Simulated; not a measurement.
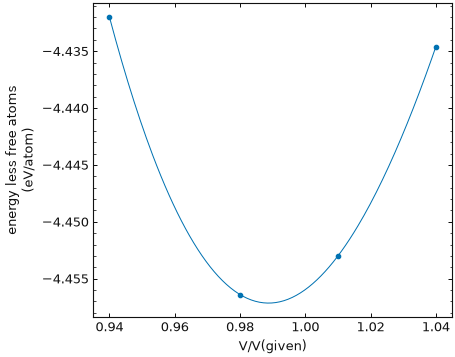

The plot gives the computed energy less free atoms against V/V(given).

Computed with an electronic-structure code: periodic Kohn-Sham DFT of a crystal at fixed atoms, scaled to the stated factor times the given cell; pressure positive in compression, energy less spherical unpolarised free atoms. Level: PBEsol.

For which of these solids was it computed?
A. Pd, Fm-3m (No. 225), 14.7 Å³/atom
B. InSb, F-43m (No. 216), 34.0 Å³/atom
C. Sb, Fm-3m (No. 225), 24.5 Å³/atom

A, Pd: energy less free atoms from −4.4564 eV/atom to −4.4320 eV/atom. The others give: Sb, energy less free atoms from −4.2782 eV/atom to −4.1959 eV/atom; InSb, energy less free atoms from −3.8336 eV/atom to −3.8160 eV/atom.

For InSb, limits of the calculation: no spin-orbit coupling on heavy atoms.

For Sb, limits of the calculation: no spin-orbit coupling on heavy atoms; the volumes run don't bracket the minimum of the energy, so any equilibrium value is extrapolated.

Cost: 13 timed runs behind this took 4.7 to 41 s of wall time each (median 23 s), on one thread of Arm Neoverse V1. Launch command: `dft run input.yaml --threads 1 --pin off --max-ram 3072MiB --backend cpu --events-out ev --progress --plain --runs-dir out`. The hosts were shared with other jobs. The program was a development build.
